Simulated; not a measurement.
**Run report: ZnSe, band-structure calculation**

The run: band-structure calculation of ZnSe (F-43m, 2 atoms in the cell). Method and program: DFT LDA, scalar-relativistic, plane waves, PAW, no spin polarisation.

The structure comes from a database or a generator, so it may or may not be a known phase. Figures and captions count atoms from 1; the log counts them from 0 in places.

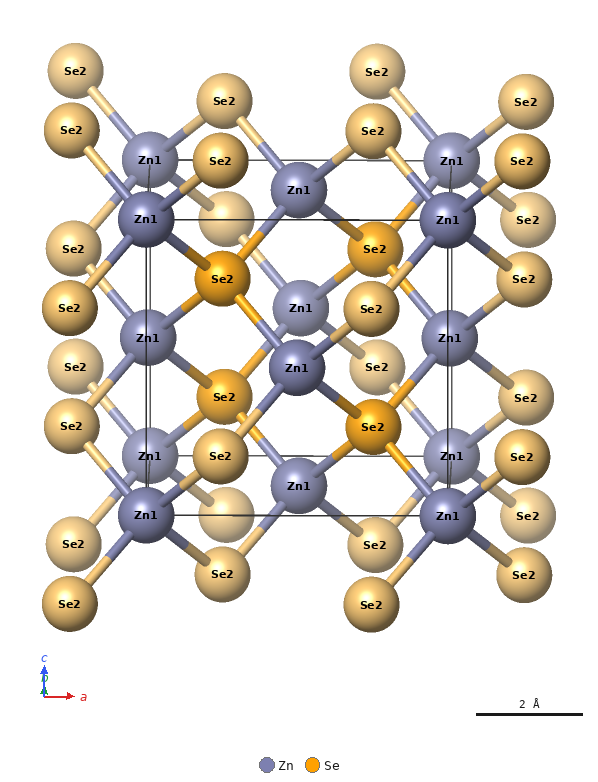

Fig. 1: The structure (ball-and-stick view of the cell 4 times as large as that of the calculation, set on its symmetry axes, seen at an oblique angle; neighbours outside the cell are drawn fainter; atoms are numbered from 1 in the order of the input). An atom can appear more than once, as a periodic image.

Input
```yaml
crystal:
  lattice:
    - [0.0, 2.8659201419, 2.8659201419]
    - [2.8659201419, 0.0, 2.8659201419]
    - [2.8659201419, 2.8659201419, 0.0]
  atoms:
    - { symbol: Zn, position: [0.0, 0.0, 0.0] }
    - { symbol: Se, position: [0.25, 0.25, 0.25] }
basis:
  ecutwfc: 420
kpoints:
  mp_grid: { grid: [8, 8, 8] }
  band_path:
    path:
      - [[0.0, 0.0, 0.0], [-0.5, -0.5, 0.0], [-0.375, -0.375, 0.25]]
      - [[-0.375, 0.0, 0.375], [0.0, 0.0, 0.0], [0.0, 0.0, 0.5], [-0.5, -0.25, 0.25], [-0.5, -0.5, 0.0]]
    npoints: 14
hamiltonian:
  xc: lda
scf:
  occupations: { method: gaussian, width: 0.02 }
  n_extra_bands: 6
output:
  forces: true
  stress: true
  eigenvalues: true
  populations: true
  dos: { projected: true, de: 0.02, nscf_kmesh: { grid: [12, 12, 12] } }
  bader: true
  write_density: true
  write_potential: true
  elf: true
  volumetric_format: npy
```

Hardware: 1 thread of Arm Neoverse V1, 24 GiB of memory available, shared host.

Launched with:
```bash
dft run input.yaml --threads 1 --pin off --max-ram 2560MiB --backend cpu --events-out ev --progress --plain --runs-dir out
```

What the program printed
```
scf.n_extra_bands = 6 over 14 filled bands (N_el = 28.0): the run solves 20 bands
Engine: dft, aarch64-unknown-linux-gnu
Pseudopotentials: kind: paw
Pseudopotential: Zn, paw, valence charge 12, recommended cutoff 420 eV (normal), Zn.paw
Pseudopotential: Se, paw, valence charge 16, recommended cutoff 420 eV (normal), Se.paw
Functional definition: SPW92
  exchange = slater_x
  correlation = pw_c
Crystal: 2 atoms, lattice volume = 47.078 Å³
Basis set: ecut = 420 eV, 941 PW (Γ)
Bands: 20, of which v1, the nominal top of the filled ones, is band 14 counted from 1 (13 counted from 0)
Symmetry: 24 space group operations
Space group: F-43m (ITA 216), of the structure as read, at distance tolerance 3.6e-5 Å
k-points: 29 of 512 (time reversal used)
Non-local potential: Zn, projectors of the file, l = 0: 2, l = 1: 2, l = 2: 3, l = 3: 1
Non-local potential: Se, projectors of the file, l = 0: 2, l = 1: 2, l = 2: 3, l = 3: 1
PAW form: soft (Blöchl's): semilocal exchange-correlation on the pseudo side does not see the compensation charge
PAW frozen core: Zn, regenerated for the run's functional, and the local potential with it (the file was generated under x = pbe(κ = 0.804, μ = 0.2195149727645171), c = pbe(β = 0.06672455060314922))
PAW frozen core: Se, regenerated for the run's functional, and the local potential with it (the file was generated under x = pbe(κ = 0.804, μ = 0.2195149727645171), c = pbe(β = 0.06672455060314922))
PAW one-centre angular grid: Zn, 590 points (default); XC on 64 Gauss nodes
PAW one-centre angular grid: Se, 590 points (default); XC on 64 Gauss nodes
Initial density: superposition of atomic densities (neutral atoms: chi_scale 0, normalization atom), corrected by the library's trained network
Initial wavefunctions: pseudopotential atomic-orbital guess
Functional: x = slater, c = lda
SCF iter   1: F=—  HF=-8630.784697 eV  |F-HF|=—  |Δ(HF+E_count)|=         —  Δρ=5.27e-3  dr2=8.47e-3  ethr=1.77e-3  ⟨swp⟩=6.0  Hψ=2957  notcnv=0
preconditioner: auto → none  [insulator: Δε(μ)=0.858 eV  Ē_g=13.375 eV  σ=0.020 eV  W_gap=1.00  n_scr=14 (ndim 8)  ℏωp=23.0 eV  f_vac=0.132  D(μ)=0.00/eV (n_scr^D=0)  ε∞_Penn≈3.9]
SCF iter   2: F=—  HF=-8630.782098 eV  |F-HF|=—  |Δ(HF+E_count)|=   2.60e-3  Δρ=2.05e-3  dr2=9.18e-4  ethr=3.02e-5  ⟨swp⟩=2.0  Hψ=1178  notcnv=0  defer=42
SCF iter   3: F=—  HF=-8630.781996 eV  |F-HF|=—  |Δ(HF+E_count)|=   1.02e-4  Δρ=1.23e-3  dr2=3.09e-4  ethr=3.28e-6  ⟨swp⟩=2.0  Hψ=859  notcnv=0  defer=42
SCF iter   4: F=—  HF=-8630.781943 eV  |F-HF|=—  |Δ(HF+E_count)|=   5.31e-5  Δρ=3.27e-4  dr2=4.80e-5  ethr=1.10e-6  ⟨swp⟩=2.0  Hψ=785  notcnv=0  defer=42
SCF iter   5: F=—  HF=-8630.781917 eV  |F-HF|=—  |Δ(HF+E_count)|=   2.60e-5  Δρ=2.17e-5  dr2=3.20e-7  ethr=1.71e-7  ⟨swp⟩=2.0  Hψ=770  notcnv=0  defer=42
SCF iter   6: F=-8630.781917 eV  HF=-8630.781917 eV  |F-HF|=9.68e-10  |Δ(HF+E_count)|=   7.71e-8  Δρ=4.92e-6  dr2=6.71e-9  ethr=3.57e-10  ⟨swp⟩=11.0  Hψ=3906  notcnv=0
SCF 1 converged in 6 iterations: F = -8630.781917 eV  dr2 = 6.71e-9
  greatest PAW one-centre occupation: 1.000 electrons in one spin orbital (limit 2), on the Se atom at site 1 (counted from 0), in its partial waves of l = 2
```

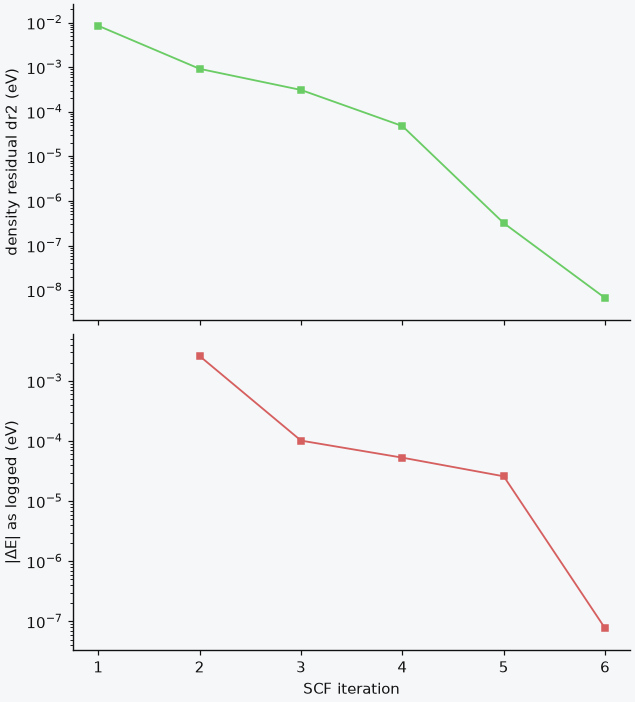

Fig. 2: Convergence of the self-consistent field: density residual dr2 and size of the energy change against the SCF iteration. The residual falls at every step.

```
NSCF: frozen V_eff on 86 k-points
NSCF: frozen V_eff on 72 k-points
SCF converged after 6 iterations
Free energy (F): -8630.781917 eV
Harris-Foulkes:  -8630.781917 eV  (|F-HF|=9.68e-10)
Internal energy: -8630.781917 eV  (E = F + TS)
E sigma→0 (E₀):  -8630.781917 eV
Fermi energy:    6.449867 eV
--- Per-component energies (eV) ---
  E_band       = -404.298667
  E_kinetic    = 249.982979
  E_local      = -4454.261244  (includes V_loc(G=0)·N_el)
  E_nonlocal   = 28.097659
  E_hartree    = 2054.416392
  E_xc         = -238.395852
  E_vxc        = -151.132949  (∫ρ·V_xc dr)
  E_paw        = -3583.947850  (= ΣΔE_a)
  E_vpaw       = -185.820758  (= ΣTr[D̂ρ^β])
  E_aug_tail   = -0.000950  (compensation charges beyond the density's cutoff)
  E_ewald      = -2690.447554
  E_core_change = 3.774504  (= ΣΔE_core)
  E_smearing   = -0.000000  (= −TS)
  E_closure    = -0.000000  (closes the sum)
  Σ components = -8630.781917   (vs F -8630.781917, Δ=0.00e0)
--- Forces (eV/Å), atoms counted from 1 ---
  atom   1  Zn     0.00000000    -0.00000000     0.00000000
  atom   2  Se    -0.00000000     0.00000000     0.00000000
  max |Σ_I F_I| component: 1.94e-16 eV/Å
--- Stress (GPa, compression-positive) ---
       -5.130062       0.000000      -0.000000
       -0.000000      -5.130062       0.000000
       -0.000000       0.000000      -5.130062
  P = ⅓ Tr σ = -5.1301 GPa (-51.301 kbar)
--- Band table (eV; the first three rows and the last of 29) ---
  k-point 0: bands = ["-40.9873", "-40.9873", "-40.9873", "-40.9833", "-40.9833", "-7.1105", "-0.5421", "-0.5421", "-0.5421", "-0.2114", "-0.2114", "6.0001", "6.0001", "6.0001", "6.8991", "11.7224", "11.7224", "11.7224", "15.5005", "17.4339"]
  k-point 1: bands = ["-40.9873", "-40.9873", "-40.9873", "-40.9833", "-40.9833", "-7.0162", "-0.5334", "-0.5277", "-0.5277", "-0.2127", "-0.2127", "4.6345", "5.8560", "5.8560", "7.9592", "11.6082", "11.9652", "11.9652", "16.3868", "16.6082"]
  k-point 2: bands = ["-40.9873", "-40.9872", "-40.9872", "-40.9833", "-40.9833", "-6.7723", "-0.4961", "-0.4961", "-0.4751", "-0.2113", "-0.2113", "2.9661", "5.5473", "5.5473", "8.4700", "12.3044", "12.3332", "12.3332", "16.3538", "16.3538"]
  k-point 28: bands = ["-40.9872", "-40.9872", "-40.9870", "-40.9833", "-40.9832", "-6.1253", "-0.4291", "-0.3587", "-0.2388", "-0.2351", "0.0633", "1.4146", "3.3376", "3.4591", "11.2853", "11.3422", "12.7286", "13.5646", "17.2570", "19.5877"]
--- Löwdin populations: 2 sites ---
  site symbol       q [e]
     0     Zn     10.7931
     1     Se     17.0071
  spilling = 0.007138 (of n_electrons = 28.000000)
--- Bader charges: 2 sites ---
  site symbol  charge [e]  shift [e]
     0     Zn      0.6795     0.0008
     1     Se     -0.6795     0.0008
  estimated error of the sums over rays = 2.8e-4 e
```

File bader_charges.tsv
```
# site	symbol	x_ang	y_ang	z_ang	partial_charge_e	electrons	volume_ang3	relative_density_drop	shared_charge_e	partial_wave_shift_e
# quadrature_error_electrons = 2.8e-4
0	Zn	0.0000	0.0000	0.0000	0.67951	29.32049	16.21	-	0.67951	0.00080
1	Se	1.4330	1.4330	1.4330	-0.67951	34.67951	30.87	-	-0.67951	0.00080
```

File populations.tsv
```
# site	symbol	l	j	q
# orbitals = lowdin
# n_electrons = 28.000000
# spilling = 0.007138
0	Zn	0_4S	-	0.810832
0	Zn	2_3D	-	9.982245
1	Se	0_4S	-	1.897763
1	Se	1_4P	-	5.109414
1	Se	2_3D	-	9.999881
```

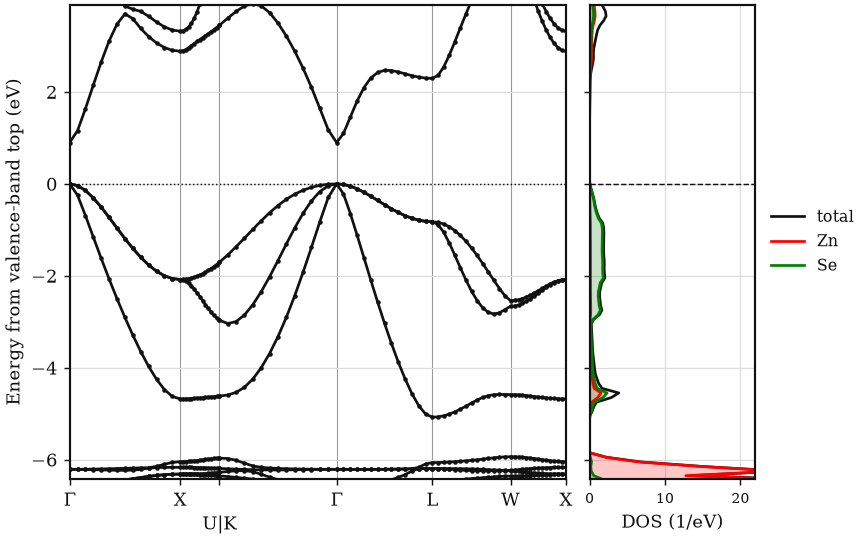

Fig. 3: Band structure along Γ–X–U|K–Γ–L–W–X and density of states (projected on Löwdin-orthogonalised atomic shells), with energies from the valence-band top. There is a gap of 0.90 eV on this path, direct, at Γ.

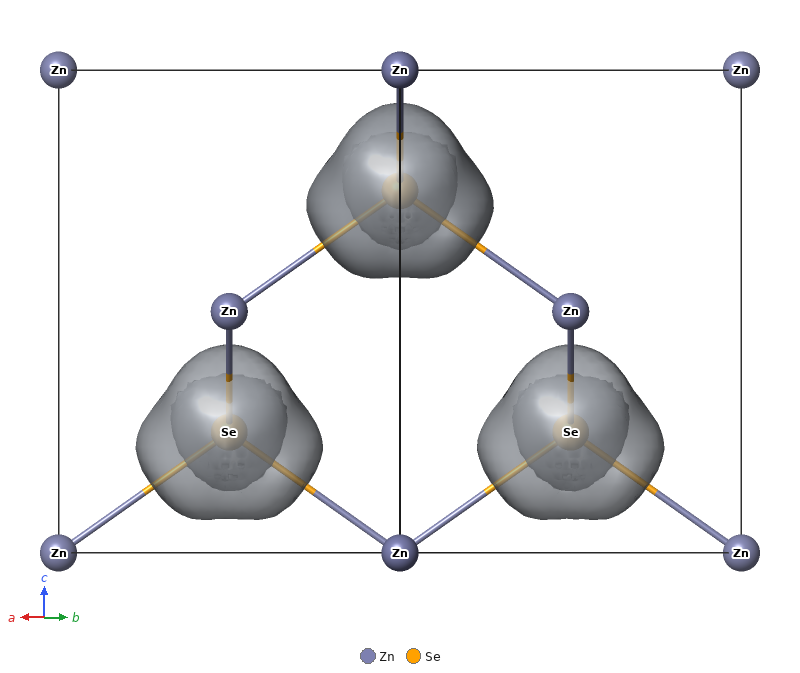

Fig. 4: Isosurface of the ELF at 0.75 (grey), seen along [110]. Only the valence region is drawn (cores and ρ < 0.01 e/Å³ removed). Sticks mark near contacts. The outline is the cell set on symmetry axes. Along the contacts the grid gives the following. Zn–Se (2.48 Å): the ELF is about 0.60 at the midpoint. The plotted fields are those of the smooth pseudo-waves, so they aren't physical inside the PAW spheres.

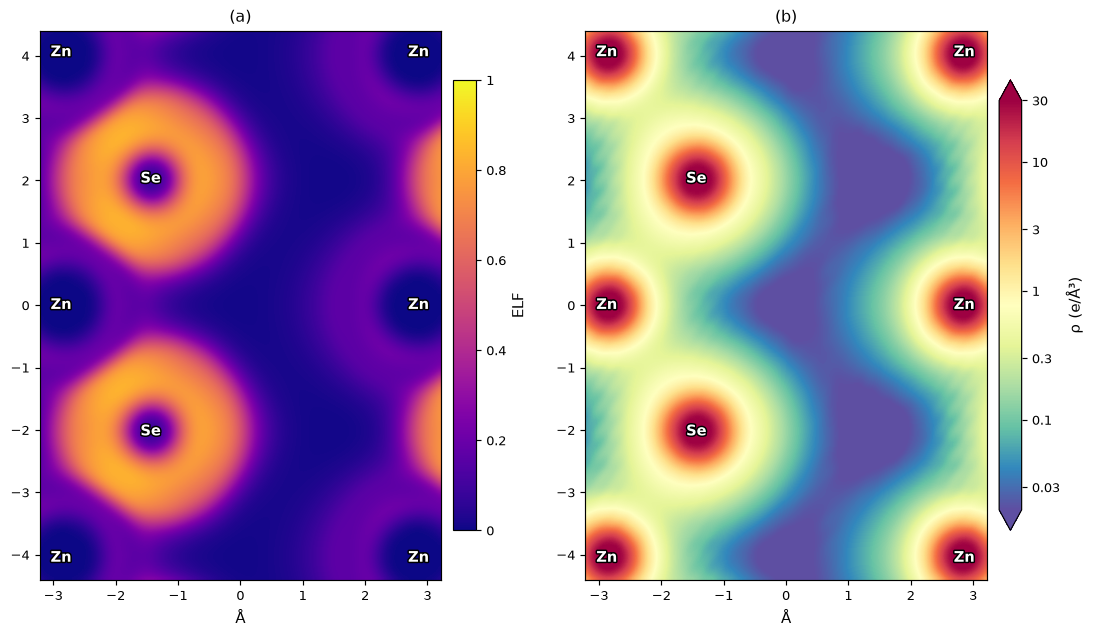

Fig. 5: (a) electron localisation function; (b) valence pseudo-density on the (110) plane of the conventional cell. Atoms in the plane: Zn and Se. Zn–Se (2.48 Å): ρ at the midpoint is about 0.44 e/Å³; the ELF is about 0.60 at the midpoint. Away from the nuclei the density in this plane falls to 0.01 e/Å³ at its lowest.

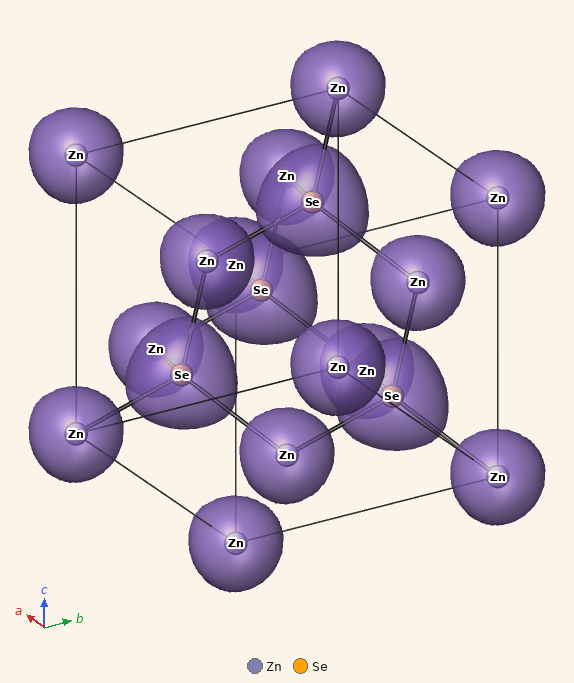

Fig. 6: Isosurface of the valence electron density at 0.5 e/Å³ (purple), seen at an oblique angle. Sticks mark near contacts. The outline is the cell set on symmetry axes. At this value the density breaks into separate islands; it holds about 80 % of the electrons treated as valence. It is pinched off along the Zn–Se (2.48 Å) contacts. On the grid the lowest density along these lines, outside the cores, is 0.41 e/Å³ (Zn–Se, 2.48 Å).

Results in brief

- outcome: converged
- space group (tolerance 0.01 Å): F-43m (216)
- electrons treated: 28
- free energy: −8630.7819 eV
- Fermi energy: 6.450 eV
- gap on the k-point mesh: 0.90 eV
- gap on the band path: 0.90 eV
- pressure: −5.13 GPa
- largest force (length of the vector): under 0.001 eV/Å
- wall time: 29 s
- peak memory: 0.32 GiB

Remarks

The cell is under a tension of 5.1 GPa at this level, so it is not at its volume of zero pressure.
